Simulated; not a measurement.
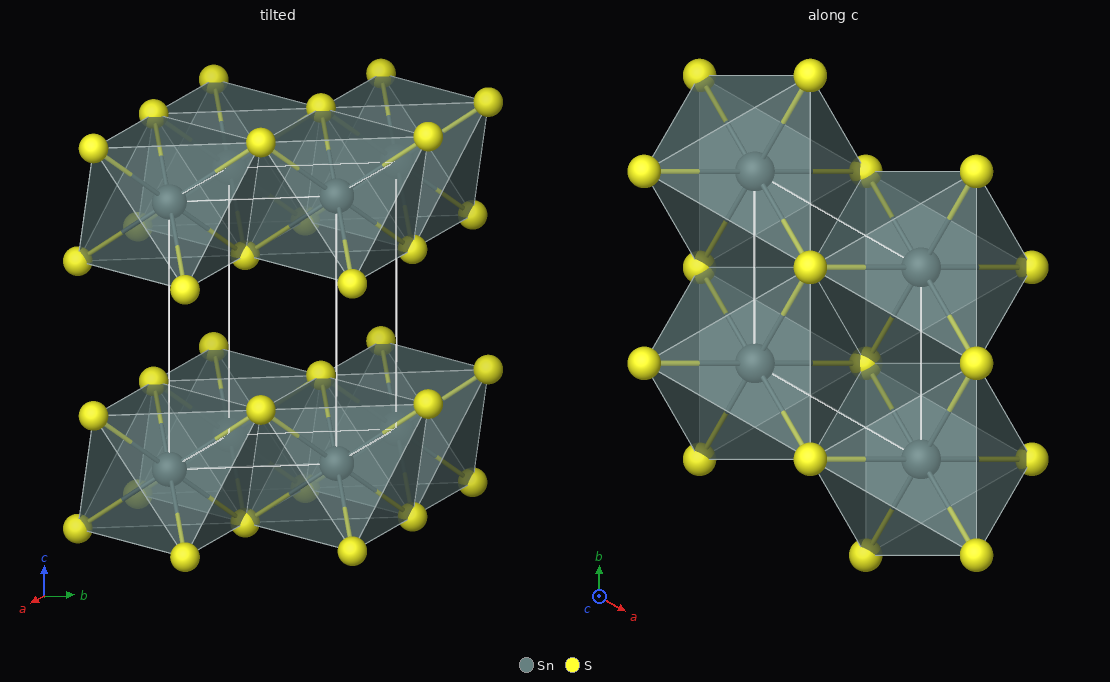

This polyhedral model is shown slightly off an axis and along the c axis. Lines trace the edges of the conventional unit cell. Some neighbours outside the box are added. Cell: a = 3.64 Å, b = 3.64 Å, c = 5.88 Å, α = 90.00°, β = 90.00°, γ = 120.00°.

Where the cell comes from: a structure as deposited in the Crystallography Open Database, scaled to 101.7 % of the listed volume. No relaxation was applied. An electronic-structure calculation with the program was run on it.

Question: What can be read from this drawing?

Answer: Its composition is SnS2. It belongs to space group P-3m1 (No. 164) and has a primitive hexagonal lattice. In terms of structure types, this is cadmium iodide (CdI₂, 1T) type. The cell has 3 atoms, namely 1 Sn, 2 S. The polyhedra are SnS6 octahedra; they share edges. Sn is surrounded by six S in an octahedral arrangement at about 2.6 Å. S is linked to three Sn in a trigonal pyramidal arrangement at about 2.6 Å.

Theory: DFT, PAW plane waves, r2SCAN. Numerical settings: a basis cut at 500 eV, k-points on an 8×8×5 grid, Gaussian smearing of 0.093 eV, no spin polarisation.

Question: Predict the gap.

Answer: A semiconductor at this level, with a gap of 1.78 eV on the k-mesh.

Question: How are the electrons shared out in a Bader analysis?

Answer: Sn +1.70 e; S -0.85 e.

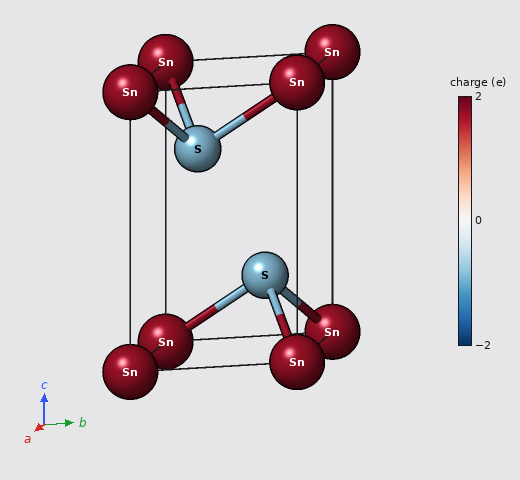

The atoms coloured by those charges. The run's cell of 3 atoms is drawn.

Question: Does the calculation find this structure at rest?

Answer: No. The largest force is 0.06 eV/Å, on S. The pressure is 1.8 GPa, so the cell would expand.

Timing: the run behind this (3 atoms in its input) took 38 s of wall time on one thread (processor not recorded). The program was a development build.
